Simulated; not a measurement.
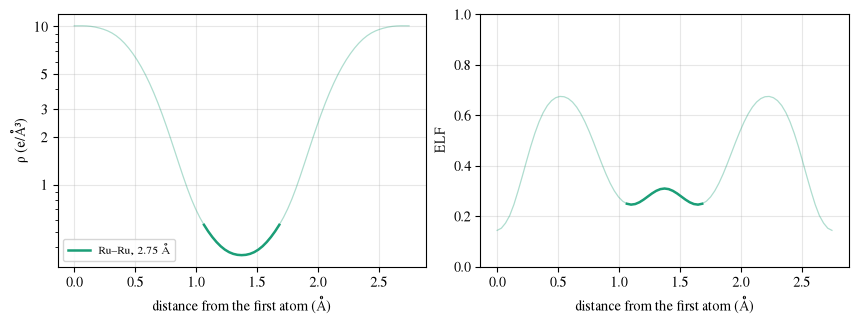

Ru. Valence charge density (pseudo) and ELF along straight lines between neighbouring atoms. Thin, pale parts lie inside the atomic spheres.

Space group Fm-3m; changed on purpose from its base cell (volume × 1.06); computed pressure about −15 GPa in this cell; computed without spin polarisation.

Computed with an electronic-structure code, DFT PBE, scalar-relativistic, plane waves, PAW.

The density is the valence pseudo-density of a PAW calculation; it isn't the true density close to the nuclei.

Input file:

```
crystal:
  lattice:
    - [0.0, 1.9424481145, 1.9424481145]
    - [1.9424481145, 0.0, 1.9424481145]
    - [1.9424481145, 1.9424481145, 0.0]
  atoms:
    - { symbol: Ru, position: [0.0, 0.0, 0.0] }
basis:
  ecutwfc: 420
kpoints:
  mp_grid: { grid: [18, 18, 18] }
hamiltonian:
  xc: pbe
scf:
  occupations: { method: gaussian, width: 0.1 }
output:
  forces: true
  stress: true
  eigenvalues: true
  write_density: true
  write_potential: true
  elf: true
  volumetric_format: npy
```

Launched as:

```sh
dft run input.yaml --threads 1 --pin off --max-ram 2560MiB --backend cpu --events-out ev --progress --plain --runs-dir out
```

Below, planes, directions and counts refer to the conventional cell (a = 3.88 Å, b = 3.88 Å, c = 3.88 Å, α = 90.00°, β = 90.00°, γ = 90.00°).

**What can be read from the curves?**

Ru–Ru (2.75 Å): ρ at the midpoint is about 0.36 e/Å³; the ELF is about 0.30 at the midpoint.

Timing: the PBE single point behind this took 3 s of wall time on one thread of Arm Neoverse V1. The host was shared with other jobs. The program was a development build.
